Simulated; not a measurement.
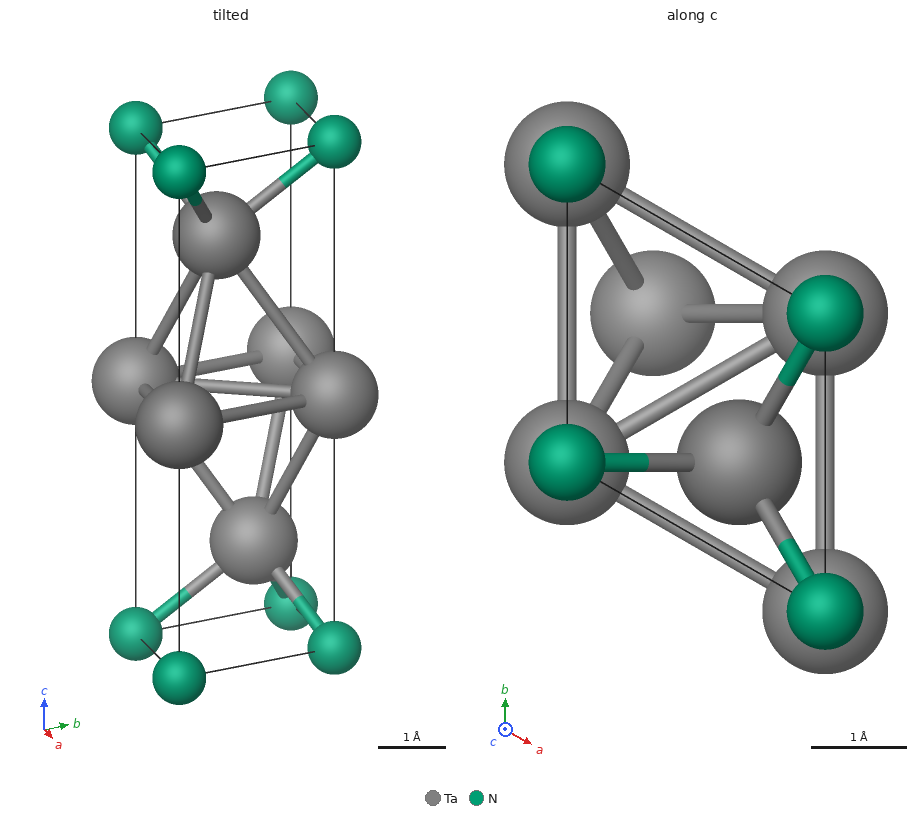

View slightly off an axis and along the c axis, drawn as a ball-and-stick model. The edges of the conventional unit cell are marked.

Its composition is Ta$_{3}$N. Space group: P-3m1 (No. 164). Lattice: primitive hexagonal. With Z = 1, the cell contains 3 Ta, 1 N. Taking every contact within bonding distance, one finds Ta 12 and N 6. Some metal-metal contacts may not be counted.

The cell started as a structure listed in the Materials Project. The cell was then strained or its atoms displaced on purpose. An electronic-structure calculation with the program was run on it.

At this level of theory the cell isn't at rest (stretched, at -21 GPa and forces up to 0.6 eV/Å), so its distances can differ from those at equilibrium, the more so the softer the solid.

Cost: the PBE single point behind this (4 atoms in its input) took 19 s of wall time on one thread (processor not recorded). The program was a development build.
